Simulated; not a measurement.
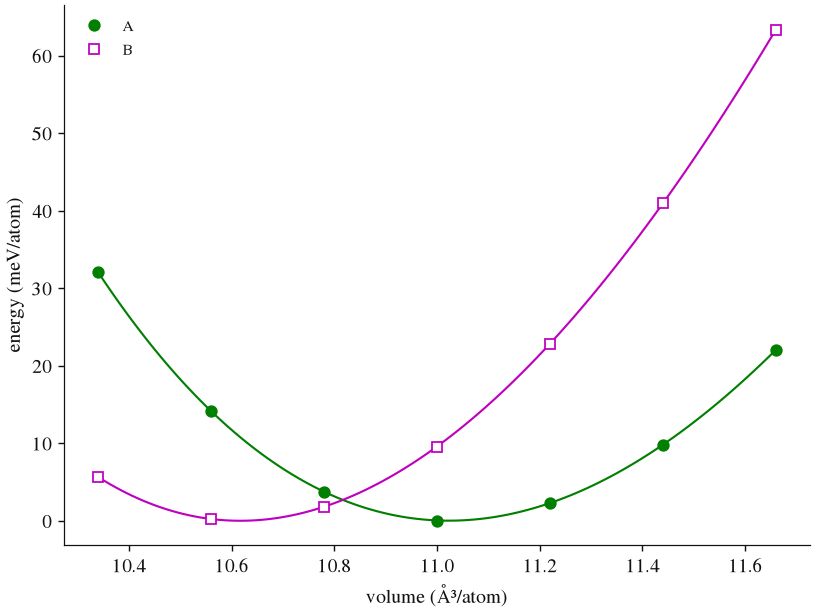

The figure compares two calculations of the energy against volume, each curve from its own zero. The first is for Ni₃Ge, space group Pm-3m (No. 221).

The cell holds 4 atoms.

Calculation: plane-wave DFT, collinear spins; energies at scaled volumes of the given cell, shape and fractions fixed, counted from the fit's minimum, third-order Birch-Murnaghan fit. Level: LDA, collinear spin.

- k mesh: 8×8×8
- occupations: Fermi–Dirac
- smearing width: 0.05 eV
- potentials: built-in PAW
- wave cutoff: 420 eV
- density cutoff: 1680 eV

In the second, the level changes from LDA to r2SCAN. The second calculation uses wave cutoff 500.0 eV.

Question: Which of A and B is the second calculation, and what did the change do?

Answer: A. The equilibrium volume rises from 10.62 to 11.02 Å³/atom (+3.8 %) and the bulk modulus falls from 238 to 214 GPa (−10 %).

For r2SCAN, limits of the calculation: state may lie high.

V0 and the bulk modulus come from third-order Birch–Murnaghan fits.

Wall times with 4 atoms in the input: LDA single point (7 runs), 5.5 to 7.1 s each; r2SCAN single point (7 runs), 26 to 52 s each; LDA equation of state, 42 s; r2SCAN equation of state, 3.7 min. They ran on 2 threads of Arm Neoverse V2. This isn't a like-for-like benchmark. The hosts were shared, so the times are rough. The program was a development build.
